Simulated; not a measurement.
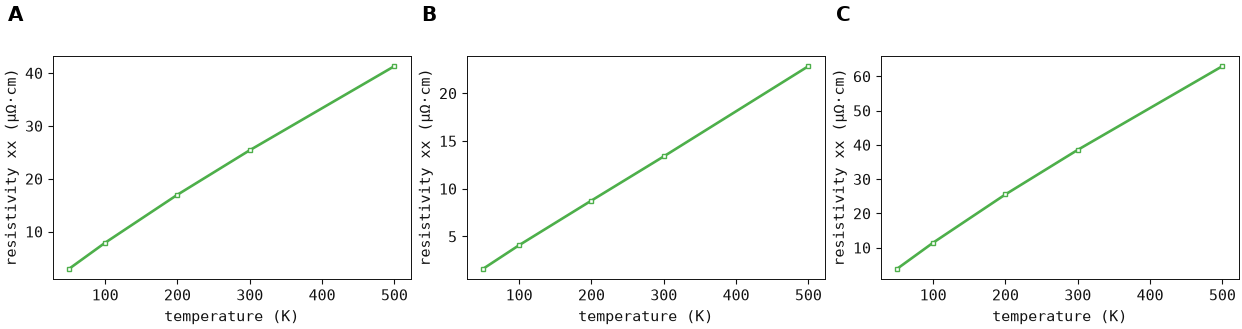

Each panel shows the resistivity xx against temperature for one of these solids: BaSn₂, P-3m1 (No. 164), 34.3 Å³/atom; Hf₂Au, I4/mmm (No. 139), 19.8 Å³/atom; Sb₂Au, Fm-3m (No. 225), 25.9 Å³/atom.

How it was computed, with an electronic-structure code: plane-wave density functional theory, PAW datasets, Methfessel-Paxton smearing 0.2 eV: resistivity and Hall coefficient from the Boltzmann equation with scattering by harmonic phonons alone, displaced supercell. Level: PBEsol, no spin polarisation.

### Match the panels to the solids.

A is Hf₂Au (resistivity xx from 2.9 μΩ·cm to 41.3 μΩ·cm); B is Sb₂Au (resistivity xx from 1.6 μΩ·cm to 22.8 μΩ·cm); C is BaSn₂ (resistivity xx from 3.8 μΩ·cm to 62.9 μΩ·cm).

For BaSn₂, limits of the calculation: no spin-orbit coupling, which matters for these elements; not converged in the fine mesh; small supercell, couplings not converged in it.

For Hf₂Au, limits of the calculation: no spin-orbit coupling, which matters for these elements; not converged in the fine mesh; small supercell, couplings not converged in it.

For Sb₂Au, limits of the calculation: no spin-orbit coupling, which matters for these elements; not converged in the fine mesh; small supercell, couplings not converged in it.

Timing: 3 timed runs behind this (PBEsol phonon) took 3.2 to 34 min of wall time each, on 8 threads of Arm Neoverse V1 or Arm Neoverse V2. Launch command: `dft run input.yaml --threads 8 --pin off --max-ram 15360MiB --backend cpu --events-out ev --progress --plain --runs-dir out`. The hosts were shared, so the times are rough. The program was a development build.
